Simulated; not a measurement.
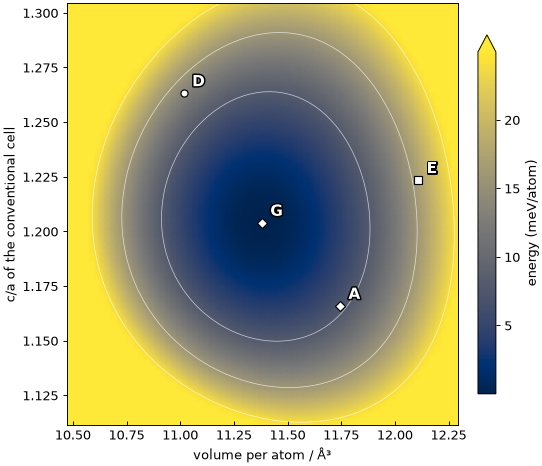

MgO (P6_3/mmc, No. 194; 4 atoms in the cell). 
- The energy is mapped over volume and the cell's shape.
- The first coordinate is: volume per atom; the second: c/a of the conventional cell.
- Nothing is relaxed (symmetry fixes all fractional coordinates).
- The grid has 11 × 11 points.
- Points are written as (first, second).
- Energies: meV/atom, counted from the lowest grid point.
- These are results of an electronic-structure code, DFT PBE, scalar-relativistic, plane waves, PAW, not measurements. Settings: cutoff 520 eV, k-mesh 9×9×6 in the order of the run's cell vectors, gaussian smearing 0.05 eV, no spin polarisation.

Drawn: a smooth colour map with a few white contour lines, one colour for all values above the top of the scale, lettered points. Between grid points the surface is interpolated.

**What kind of point is each of A, D, E, G: minimum, saddle, maximum or slope?**

A: on a slope; D: on a slope; E: on a slope; G: minimum. (In these two coordinates alone; a stationary point may lie a little off the grid point.)

**Rank the lettered points by energy, lowest first.**

G (0.0 meV/atom), A (7.3 meV/atom), D (13.5 meV/atom), E (17.2 meV/atom).

PAW datasets: the set soft_1.

Cost: the run behind this (4 atoms in its input) took 5.3 min of wall time on one thread of Intel Xeon Platinum 8488C (Sapphire Rapids). Command: `dft run input.yaml --threads 1 --pin off --max-ram 2048MiB --backend cpu --events-out ev --progress --plain --runs-dir out`. The host was shared, so the time is rough. The program was a development build.
